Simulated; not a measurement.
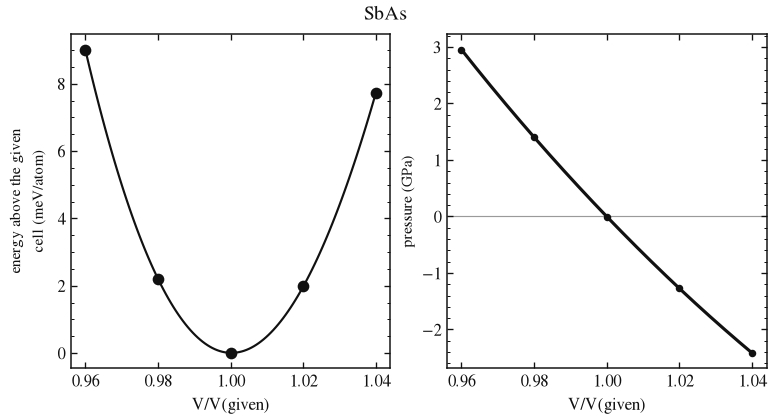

The figure shows the energy above the given cell and pressure against V/V(given) for SbAs, space group R-3m (No. 166).

Cell as given: a = 4.158 Å, b = 4.158 Å, c = 4.158 Å, α = 59.41°, β = 59.41°, γ = 59.41°; 2 atoms.

Calculation: plane-wave density functional theory, PAW datasets, Gaussian smearing 0.05 eV: equation of state, the given cell scaled in volume with shape and atoms relaxed at each volume; third-order Birch-Murnaghan fit. Level: PBE, no spin polarisation.

PAW set soft_2; wave cutoff 420 eV; k mesh 10×10×10; symmetry use detected.

V(given) is 25.07 Å³/atom.

Question: Give the fitted equation-of-state parameters.

Answer: A third-order Birch–Murnaghan fit gives V0 = 25.07 Å³/atom, B0 = 66.6 GPa and B′ = 3.9.

Question: Read off the course of the pressure.

Answer: It falls from 2.952 GPa at V/V(given) 0.96 to −2.416 GPa at 1.04, and changes sign near 1.00.

Question: Is there a gap?

Answer: No, the levels on the k mesh show a metal at every point.

Wall-clock times with 2 atoms in the input, where recorded: PBE fixed-volume relaxation (4 runs), 5.1 to 7.9 s each; PBE single point, 13 s. They ran on 2 threads of Arm Neoverse V2. The times give a sense of scale, and aren't a controlled comparison. The hosts were shared, so the times are rough. The program was a development build.
